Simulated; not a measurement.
# BiTe: what the fields show

Input

```
crystal:
  lattice:
    - [-0.0017456877, 3.3632723257, 3.4917611277]
    - [3.2905443589, 0.0266724353, 3.4633430047]
    - [3.2451713769, 3.2894812207, 0.0720454173]
  atoms:
    - { symbol: Bi, position: [-0.0116346499, 0.0173775337, 0.0077804896] }
    - { symbol: Te, position: [0.5116346499, 0.4826224663, 0.4922195104] }
basis:
  ecutwfc: 420
kpoints:
  mp_grid: { grid: [10, 10, 10] }
hamiltonian:
  xc: pbe
scf:
  occupations: { method: gaussian, width: 0.15 }
output:
  forces: true
  stress: true
  eigenvalues: true
  write_density: true
  write_potential: true
  elf: true
  volumetric_format: npy
relax:
  adjacent_minimum: "off"
  f_tol: 0.01
  max_steps: 80
  cell: { stress_tol: 0.1 }
```

Launched as:

```sh
dft run input.yaml --threads 1 --pin off --max-ram 2560MiB --backend cpu --events-out ev --progress --plain --runs-dir out
```

Below, planes, directions and counts refer to the standardised cell (a = 7.86 Å, b = 4.66 Å, c = 4.53 Å, α = 90.00°, β = 124.16°, γ = 90.15°).

The fields are those of the run's last geometry, not of the input's.

Space group P-1; changed on purpose from its base cell (all atoms moved at random, sigma 0.15 A a component, cell strained at random, sigma 0.03; relaxed back); computed without spin polarisation.

The calculation used DFT PBE, scalar-relativistic, plane waves, PAW.

In a PAW calculation such maps are meaningful between the atoms, not at the nuclei.

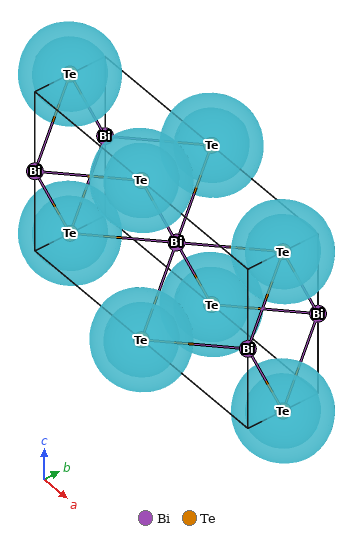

Figure 1. Isosurface of the ELF at 0.55 (cyan), seen slightly off an axis. Only the valence region is drawn (cores and ρ < 0.01 e/Å³ removed). Sticks mark near contacts.

### Where are the electrons localised?

The ELF exceeds this value in two regions wrapped around Te (the valence shell of each), counted in one cell of 4 atoms. Any copies at cell faces, edges or corners count once. Along the contacts the grid gives the following. Bi–Te (3.25 Å): the ELF peaks at about 0.65 in the valence shell of Te, 1.3 Å from its nucleus, and drops to about 0.35 between the two atoms.

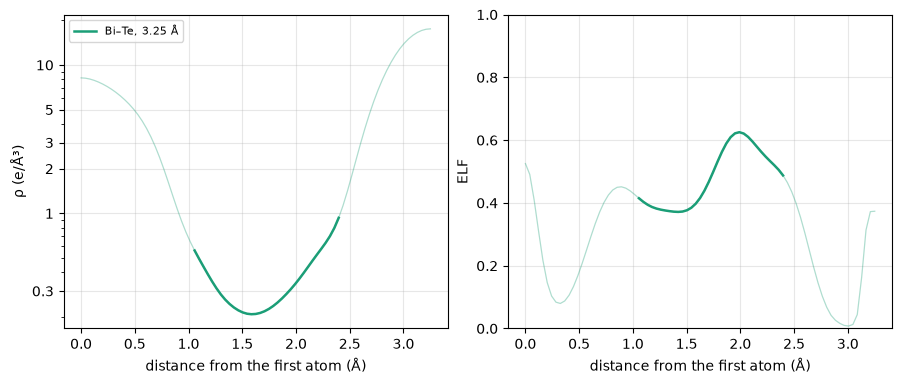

Figure 2. Valence charge density (pseudo) and ELF along straight lines between neighbouring atoms. Thin, pale parts lie inside the atomic spheres.

### What can be read from the curves?

Bi–Te (3.25 Å): ρ at the midpoint is about 0.21 e/Å³; the ELF peaks at about 0.65 in the valence shell of Te, 1.3 Å from its nucleus, and drops to about 0.35 between the two atoms.

### Does the calculation make it a metal, or give it a gap?

It has no gap at the Fermi level in this calculation.

The PBE cell relaxation behind this (2 atoms in its input) took 10 min of wall time on one thread of AMD EPYC (Zen 3), with a peak memory of 1.1 GiB. The host was shared, and the program was a development build.
